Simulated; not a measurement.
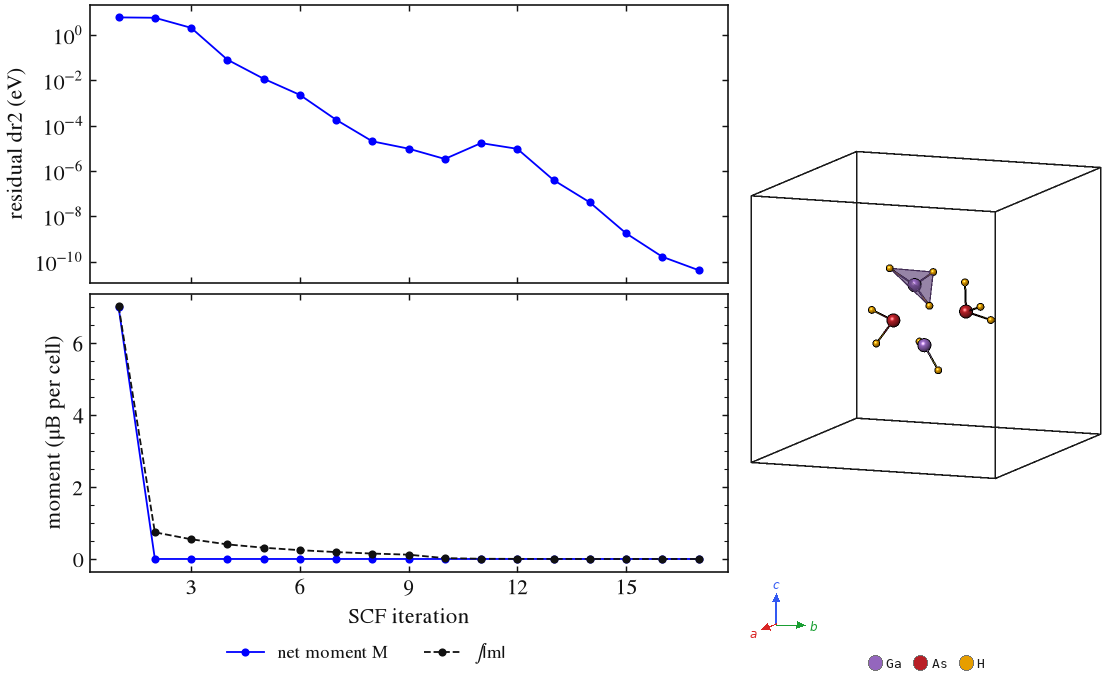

Beside the plot: the structure.

The plot shows the SCF iterations of a calculation: density residual dr2, magnetic moments. dr2 is the charge part; the magnetisation has a residual of its own.

GaAsH5 (14 atoms in the cell), run with an electronic-structure code.

```
crystal:
  lattice:
    - [14.1, 0.0, 0.0]
    - [0.0, 12.9, 0.0]
    - [0.0, 0.0, 13.3]
  atoms:
    - { symbol: Ga, position: [0.4422931417, 0.4683447456, 0.3752566755] }
    - { symbol: As, position: [0.56636293, 0.3948982764, 0.4843372947] }
    - { symbol: Ga, position: [0.625895258, 0.5076825547, 0.633381859] }
    - { symbol: As, position: [0.3846362543, 0.6144420264, 0.5006011379] }
    - { symbol: H, position: [0.4809979875, 0.5421558848, 0.2919968099] }
    - { symbol: H, position: [0.346947858, 0.4074192037, 0.3693902261] }
    - { symbol: H, position: [0.525583426, 0.2891485213, 0.5106281681] }
    - { symbol: H, position: [0.6375852539, 0.3556291722, 0.4072671728] }
    - { symbol: H, position: [0.5218272196, 0.5388740968, 0.6669936141] }
    - { symbol: H, position: [0.6798711971, 0.5915089668, 0.5697407374] }
    - { symbol: H, position: [0.6814963162, 0.4296360076, 0.7011356272] }
    - { symbol: H, position: [0.4492965654, 0.7013912112, 0.5341716509] }
    - { symbol: H, position: [0.3399781517, 0.5908843404, 0.601460098] }
    - { symbol: H, position: [0.3049443925, 0.6815674462, 0.459464389] }
basis:
  ecutwfc: 420
kpoints:
  mp_grid: { grid: [1, 1, 1] }
hamiltonian:
  xc: pbe
scf:
  occupations: { method: gaussian, width: 0.05 }
  max_iter: 50
output:
  forces: true
  eigenvalues: true
magnetization:
  spin_polarized: true
  initial_magnetization: 7
```

Run as:
```bash
dft run input.yaml --threads 4 --pin off --max-ram 11264MiB --backend cpu --events-out ev --progress --plain --runs-dir out
```

How did this run end?

Answer. Converged, in 17 iterations. The residual comes down, with one marked jump up, by a factor of about 5, at step 11. The program keeps the magnetisation out of the quasi-Newton mixer until iteration 8 and then restarts the mixer with it.

What is the residual at the start and at the end?

Answer. It starts near 6 and ends near 4 × 10⁻¹¹ eV.

How do the moments develop?

Answer. The net moment goes from 7.0 to 0.0 μB per cell. ∫|m| ends at 0.0 μB, so the magnetism dies out.

Is anything amiss with this input?

Answer. The input holds an odd setting (an impossible spin). The SCF closed; whether the result suffers isn't judged here.

Time and hardware: the run behind this (14 atoms in its input) took 21 s (wall time) on 4 threads of Intel Xeon Platinum 8259CL (Skylake/Cascade Lake), with a peak memory of 1.8 GiB. The host was shared, so the time is rough. The program was a development build.
